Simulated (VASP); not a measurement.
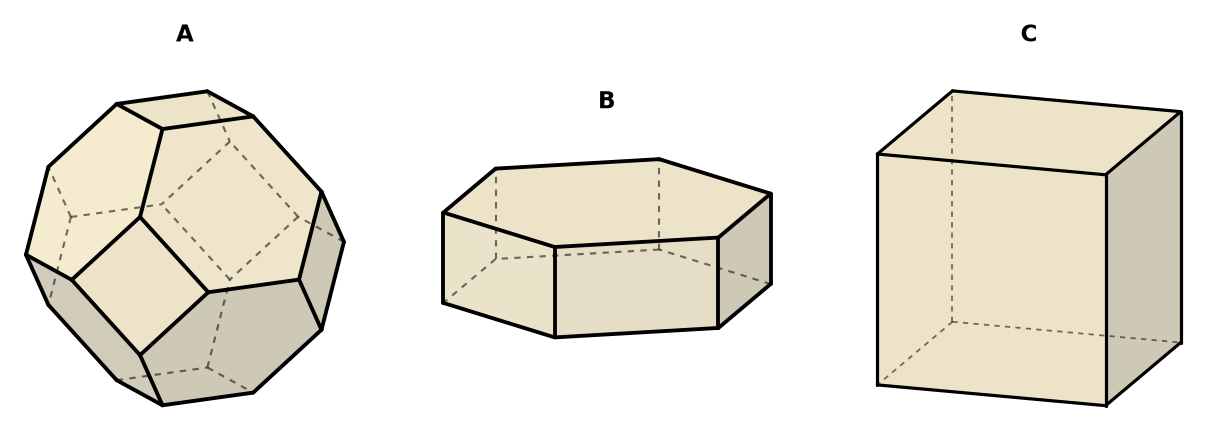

First Brillouin zones computed for the structures below (computed or model cells, partly hypothetical), each scaled to its frame and seen from the same direction (third Cartesian axis up).

Match each zone to its crystal.
1. CaTl, Pm-3m, No. 221, a = 3.85 Å, b = 3.85 Å, c = 3.85 Å, α = 90.00°, β = 90.00°, γ = 90.00°
2. ZnO, F-43m, No. 216, a = 4.63 Å, b = 4.63 Å, c = 4.63 Å, α = 90.00°, β = 90.00°, γ = 90.00°
3. BN, P-6m2 (No. 187), a = 2.51 Å, b = 2.51 Å, c = 6.69 Å, α = 90.00°, β = 90.00°, γ = 120.00°

A is 2 (face-centred cubic, a truncated octahedron); B is 3 (primitive hexagonal, a hexagonal prism); C is 1 (simple cubic, a parallelepiped).

Cost: 3 timed runs behind this (inputs of 2 to 4 atoms) took 7.5 to 24 s of wall time each, on one MPI rank of Intel Xeon Platinum 8559C (Emerald Rapids). The hosts were shared, so the times are rough.
